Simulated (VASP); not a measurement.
# InP: 7 runs along one coordinate

System: InP (P6₃mc, 4 atoms in the cell).
Method: Kohn-Sham DFT of a periodic cell, PBE, VASP PAW PBE potentials, recommended, no spin polarisation (VASP 6.6.1).

The 7 runs differ only in the geometry, by an even scaling of the cell at fixed fractional positions. The structure derives from a Materials Project entry.

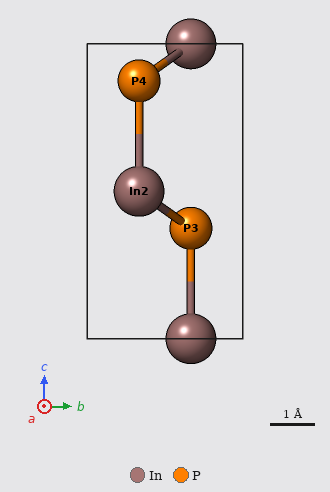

Figure 1. The structure of run 4 (ball-and-stick view of the cell of the calculation, along the a axis; atoms are numbered from 1 in the order of the input).

### INCAR of run 4
```
SYSTEM = InP
PREC = Accurate
ENCUT = 520
EDIFF = 1E-7
ISMEAR = -1
SIGMA = 0.05
LREAL = .False.
LASPH = .True.
NELM = 100
ALGO = Normal
ISIF = 2
LWAVE = .False.
LCHARG = .False.
GGA = PE
NBANDS = 26
```

### KPOINTS of run 4
```
regular mesh
0
Gamma
  7 7 4
  0 0 0
```

### POSCAR of run 4
```
InP
1.0
    4.1681106533      0.0000000000      0.0000000000
   -2.0840553266      3.6096897115      0.0000000000
    0.0000000000      0.0000000000      6.8399900700
In P
2 2
Direct
    0.3333333333      0.6666666667      0.0001962500
    0.6666666667      0.3333333333      0.5001962500
    0.3333333333      0.6666666667      0.3748047500
    0.6666666667      0.3333333333      0.8748047500
```

Command:
```bash
cat potpaw_PBE.64/In_d/POTCAR potpaw_PBE.64/P/POTCAR > POTCAR
mpirun -np 1 vasp_std > vasp.out
```

Lattice vectors (Å) and fractional positions of run 4:
```
   4.168111    0.000000    0.000000
  -2.084055    3.609690    0.000000
   0.000000    0.000000    6.839990
In  0.333333  0.666667  0.000196
In  0.666667  0.333333  0.500196
P   0.333333  0.666667  0.374805
P   0.666667  0.333333  0.874805
```

Run 2 has the same physical settings and fractional positions; its lattice vectors (Å) are:
```
   4.111778    0.000000    0.000000
  -2.055889    3.560904    0.000000
   0.000000    0.000000    6.747546
```

### Results, with one run withheld

```csv
run,volume per atom (Å³),"free energy per atom, from the lowest run given (meV)",pressure (GPa),gap on the mesh (eV)
1,24.184,41.94,6.47,1.00
2,24.699,?,?,?
3,25.213,11.30,3.12,0.77
4,25.728,3.48,1.69,0.65
5,26.242,0.00,0.42,0.54
6,26.757,0.39,−0.72,0.43
7,27.272,4.23,−1.74,0.33
```

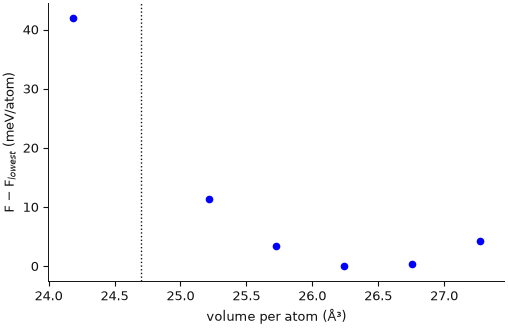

Figure 2. Free energy per atom of the runs given; the dotted line marks run 2.

What should run 2 give?

A cubic polynomial in V^(−2/3) (the Birch–Murnaghan form), fitted to the 6 runs given, misses them by at most 0.01 meV per atom. With x = V^(−2/3) − 0.11434 Å⁻², it reads F = 2.1606 + 2925.4 x + 8.7862e+05 x² + 2.5199e+06 x³ (meV per atom). At run 2 it gives 23.91 meV per atom, and the run itself gives 23.93. The slope of the fit gives a pressure −dF/dV of 4.74 GPa there, and the run prints 4.70 GPa. The fit has its minimum at 26.444 Å³ per atom, where V d²F/dV² gives 59.2 GPa. Cell shape and fractional positions are held, so this is the stiffness under even scaling; the relaxed bulk modulus wasn't computed. The gap on the mesh goes, without turning, from 1.00 eV in run 1 to 0.33 eV in run 7; run 2 has 0.88 eV. These are gaps of this functional on this mesh, which can miss the band edges; they aren't the measured gap.

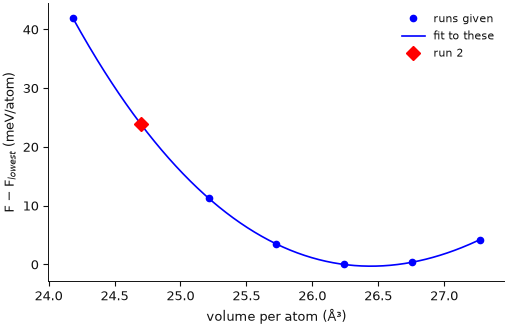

Figure 3. The fit and the withheld run.

### OSZICAR and lines of OUTCAR (run 2)
```
N       E                     dE             d eps       ncg     rms          rms(c)
DAV:   1     0.308586448873E+03    0.30859E+03   -0.16925E+04  1248   0.162E+03
DAV:   2     0.140114333799E+02   -0.29458E+03   -0.28520E+03  1264   0.388E+02
DAV:   3    -0.162803466680E+02   -0.30292E+02   -0.29913E+02  1560   0.138E+02
DAV:   4    -0.175066472615E+02   -0.12263E+01   -0.12224E+01  1510   0.282E+01
DAV:   5    -0.175615147711E+02   -0.54868E-01   -0.54859E-01  1930   0.569E+00    0.853E+00
DAV:   6    -0.167444669707E+02    0.81705E+00   -0.14192E+00  1700   0.163E+01    0.493E+00
DAV:   7    -0.166952869579E+02    0.49180E-01   -0.68413E-01  1920   0.490E+00    0.170E+00
DAV:   8    -0.166918210561E+02    0.34659E-02   -0.82429E-02  1836   0.322E+00    0.716E-01
DAV:   9    -0.166920139348E+02   -0.19288E-03   -0.98103E-03  1752   0.151E+00    0.250E-01
DAV:  10    -0.166923273614E+02   -0.31343E-03   -0.10063E-03  1650   0.266E-01    0.171E-01
DAV:  11    -0.166925298350E+02   -0.20247E-03   -0.72493E-04  1498   0.218E-01    0.176E-01
DAV:  12    -0.166925358060E+02   -0.59710E-05   -0.72580E-05  1352   0.480E-02    0.588E-02
DAV:  13    -0.166925360566E+02   -0.25065E-06   -0.32854E-06  1816   0.107E-02    0.465E-02
DAV:  14    -0.166925381900E+02   -0.21334E-05   -0.17627E-06  1320   0.106E-02    0.398E-02
DAV:  15    -0.166925383423E+02   -0.15233E-06   -0.42049E-06  1132   0.958E-03    0.188E-02
DAV:  16    -0.166925385016E+02   -0.15927E-06   -0.40814E-07  1524   0.378E-03    0.131E-02
DAV:  17    -0.166925385895E+02   -0.87874E-07   -0.24679E-08   722   0.127E-03
   1 F= -.16692539E+02 E0= -.16692537E+02  d E =-.223829E-05
[... from OUTCAR:]
  free energy    TOTEN  =       -16.69253859 eV
  energy without entropy =      -16.69253635  energy(sigma->0) =      -16.69253747
 E-fermi :   5.9052     XC(G=0):  -9.3604     alpha+bet :-11.3125
  free  energy   TOTEN  =       -16.6925385895 eV
  energy  without entropy=      -16.6925363512  energy(sigma->0) =      -16.69253747
```

Wall times with 4 atoms in the input: PBE equation of state (6 runs), 38 to 46 s each; PBE single point, 50 s. They ran on one MPI rank of AMD EPYC 9R45 (Zen 5). Each time covers all that its run computed. The hosts were shared with other jobs.
